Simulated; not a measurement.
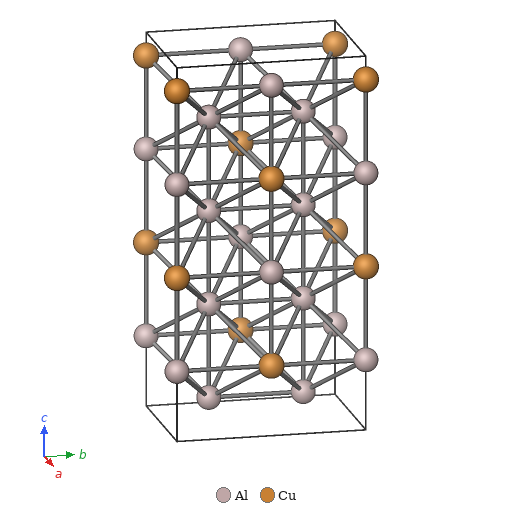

System: Al₃Cu, space group Pm-3m (No. 221). The picture shows the cell.

The given structure:
```
CELL_PARAMETERS angstrom
0.00000 0.00000 -3.89235
-3.89235 3.89235 0.00000
7.78471 7.78471 0.00000
ATOMIC_POSITIONS crystal
Al 0.50000 0.75000 0.31250
Al 0.50000 0.25000 0.56250
Al 0.50000 0.75000 0.81250
Al 0.50000 0.25000 0.06250
Al 0.50000 0.75000 0.06250
Al 0.50000 0.25000 0.31250
Al 0.50000 0.75000 0.56250
Al 0.50000 0.25000 0.81250
Al 0.00000 0.00000 0.18750
Al 0.00000 0.50000 0.43750
Al 0.00000 0.00000 0.68750
Al 0.00000 0.50000 0.93750
Cu 0.00000 0.50000 0.18750
Cu 0.00000 0.00000 0.43750
Cu 0.00000 0.50000 0.68750
Cu 0.00000 0.00000 0.93750
```

Method: rigid opening of a crystal across a plane by lengthening cell vector c along the normal, one cut a cell, unrelaxed, by plane-wave density functional theory with PAW datasets, free energies less that of the undisturbed cell; scalar-relativistic. Level: PBEsol, no spin polarisation.

```tsv
setting	value
wave cutoff	420 eV
k mesh	12×9×5
occupations	Gaussian
smearing width	0.15 eV
k shift	(0, 0, 0) (mesh steps)
start	relaxed
height of the cut	0 (fraction of cell vector c)
```

Predict the separation energy and traction against opening. The opening takes the values 0.0, 0.5, 1.0, 2.0, 3.0 Å.

The separation energy rises from 0.0 mJ/m² at opening 0.0 Å to 2312.9 mJ/m² at 3.0 Å. The traction goes from 0.29 GPa at opening 0.0 Å to 1.88 GPa at 3.0 Å, not monotonically, with a high of 12.57 GPa at 0.5 Å.

```
opening (Å)  separation energy (mJ/m²)  traction (GPa)
        0.0                        0.0            0.29
        0.5                      429.8           12.57
        1.0                     1063.9           11.98
        2.0                     1948.6            5.87
        3.0                     2312.9            1.88
```

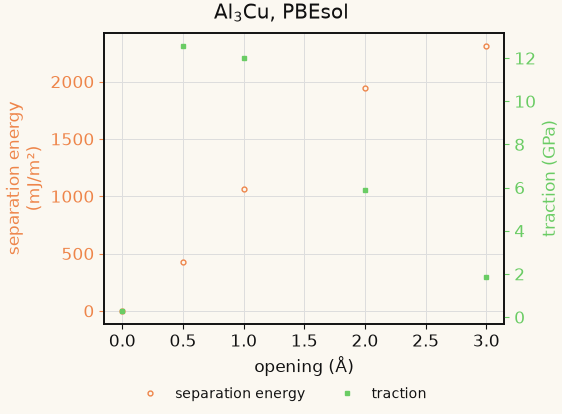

Run times: 5 of the runs behind this (PBEsol single point; inputs of 16 atoms) took 82 s to 2.1 min of wall time each (median 1.7 min), on 2 threads of Arm Neoverse V2. Launch command: `dft run input.yaml --threads 2 --pin off --max-ram 5120MiB --backend cpu --events-out ev --progress --plain --runs-dir out`. The hosts were shared with other jobs. The program was a development build.
